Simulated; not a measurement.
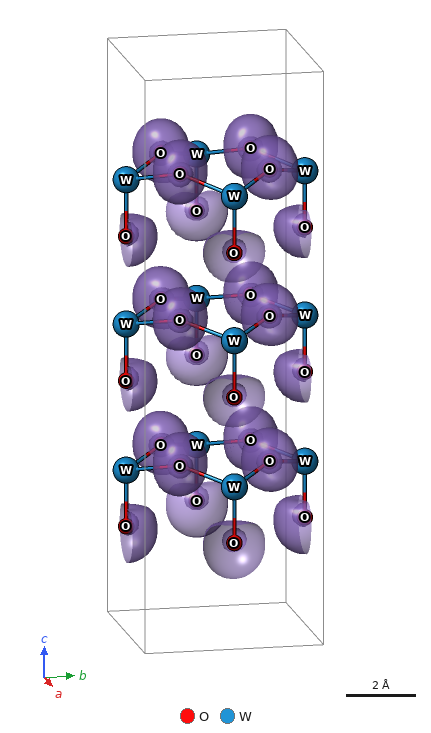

The picture shows: WO$_{3}$ (slab). Isosurface of the ELF at 0.7 (purple), seen slightly off an axis. Only the valence region is drawn (cores and ρ < 0.01 e/Å³ removed). Sticks mark near contacts.

The SCF solution may not be the lowest one.

Level of theory: DFT PBE, scalar-relativistic, plane waves, PAW.

Question: Where are the electrons localised?

Answer: At this value the surface marks out 18 regions wrapped around O (the valence shell of each), counted in one cell of 24 atoms. Counts are for one cell; the picture repeats the cell along the surface. Along the contacts the grid gives the following. W–O (1.69 Å): the ELF peaks at about 0.75 in the valence shell of O, 0.5 Å from its nucleus, and is about 0.40 at the midpoint. W–O (1.92 Å): the ELF peaks at about 0.80 in the valence shell of O, 0.6 Å from its nucleus, and drops to about 0.25 between the two atoms.

Cost: a run of the PBE relaxation behind this (24 atoms in its input) took 9.1 min of wall time on 4 threads of Arm Neoverse V1, with a peak memory of 2.4 GiB. The host was shared with other jobs. The program was a development build.
